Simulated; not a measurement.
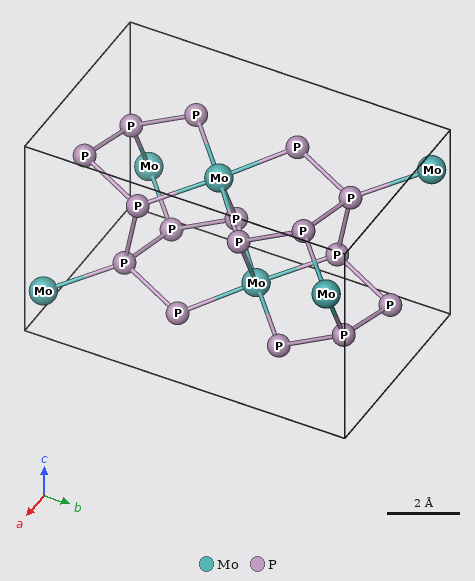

Normal modes of a crystal of MoP4, space group C2/c (No. 15), at the zone centre. A ball-and-stick model of the conventional cell (2 times the calculation's cell), seen from a free direction. Lengths and directions refer to the drawn axes.

Level of theory: DFT LDA, scalar-relativistic, plane waves, PAW. Set-up: plane-wave cutoff 420 eV; k-point mesh 8 × 8 × 8; occupations fermi dirac; smearing width 0.15 eV; no spin polarisation.

The frequencies depend somewhat on the k-mesh and the smearing.

**Give the spectrum at this point.**

The calculation's cell holds 10 atoms, so there are 27 optical modes, in 26 levels when close ones are counted together. No level is unstable.

| level | symmetry | frequency (cm⁻¹) | activity |
| --- | --- | --- | --- |
| 1 | B_g | 149 | Raman-active |
| 2 | A_g | 160 | Raman-active |
| 3 | B_u | 186 | infrared-active |
| 4 | B_g | 206 | Raman-active |
| 5 | A_u | 229 | infrared-active |
| 6 | B_u | 237 | infrared-active |
| 7 | B_g | 245 | Raman-active |
| 8 | A_g | 283 | Raman-active |
| 9 | B_u | 292 | infrared-active |
| 10 | A_u | 307 | infrared-active |
| 11 | B_g | 311 | Raman-active |
| 12 | B_g | 315 | Raman-active |
| 13 | B_u | 325 | infrared-active |
| 14 | A_g | 329 | Raman-active |
| 15 | B_g | 336 | Raman-active |
| 16 | B_u | 352 | infrared-active |
| 17 | A_u | 375 | infrared-active |
| 18 | two close modes | 427 | not assigned |
| 19 | B_g | 435 | Raman-active |
| 20 | B_u | 441 | infrared-active |
| 21 | A_g | 443 | Raman-active |
| 22 | A_u | 452 | infrared-active |
| 23 | B_g | 457 | Raman-active |
| 24 | A_g | 490 | Raman-active |
| 25 | A_u | 501 | infrared-active |
| 26 | A_g | 535 | Raman-active |

In this calculation the crystal has no gap, so free carriers would screen its infrared response.

The modes drawn as arrows, 6 of the levels:

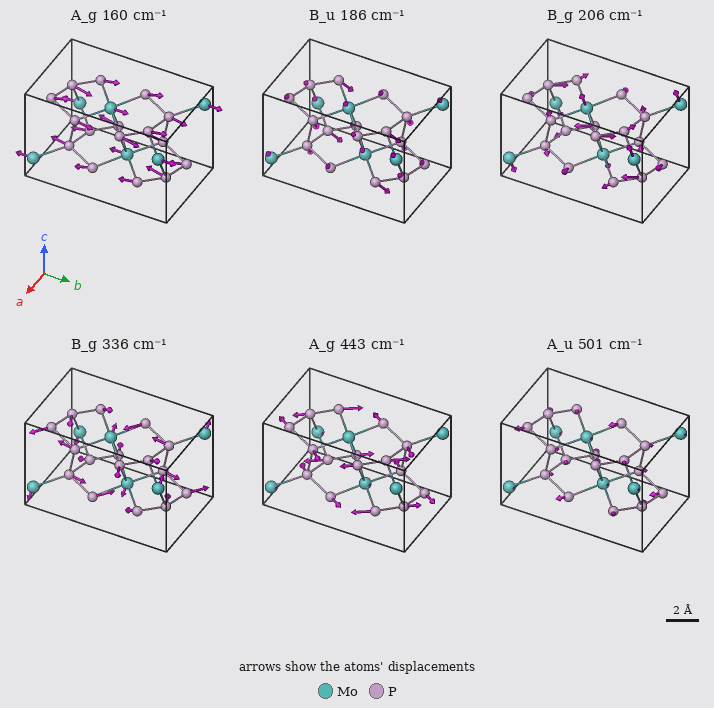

Cost: the LDA phonon run behind this needed 4.8 min of wall time on 4 threads of Intel Xeon 6975P-C (Granite Rapids), with a peak memory of 5.6 GiB. Command: `dft run input.yaml --threads 4 --pin off --max-ram 12288MiB --backend cpu --events-out ev --progress --plain --runs-dir out`. The host was shared, and the program was a development build.
